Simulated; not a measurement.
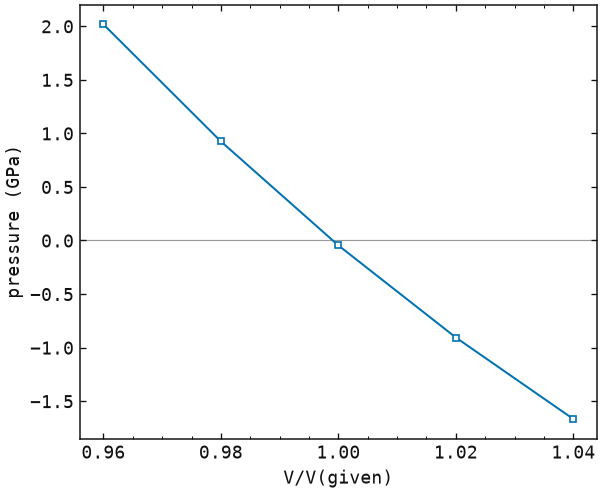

Figure. Pressure against V/V(given) for InTe, space group Fm-3m (No. 225).

V(given) is 30.37 Å³/atom.

The pressure falls from 2.018 GPa at V/V(given) 0.96 to −1.667 GPa at 1.04, and changes sign near 1.00. The volume at zero pressure from a fit of the pressures is 30.3 Å³/atom. The bulk modulus from that fit is 46.1 GPa.

Computed with an electronic-structure code: periodic Kohn-Sham DFT of a crystal at fixed atoms, scaled to the stated factor times the given cell; pressure positive in compression. Level: r2SCAN.

```csv
setting,value
method,frozen-core PAW
relativity,scalar
k mesh,9×9×9
occupations,Fermi–Dirac
smearing width,0.08 eV
wave cutoff,500 eV
PAW set,soft_2
```

Cell as given: a = 4.412 Å, b = 4.412 Å, c = 4.412 Å, α = 60.00°, β = 60.00°, γ = 60.00°; 2 atoms.

Caveats: PAW files made with PBE; no spin-orbit coupling on heavy atoms.

Run times: 5 timed runs behind this (inputs of 2 atoms) needed 9.6 to 25 s of wall time each (median 11 s), on one thread (processor not recorded). The program was a development build.
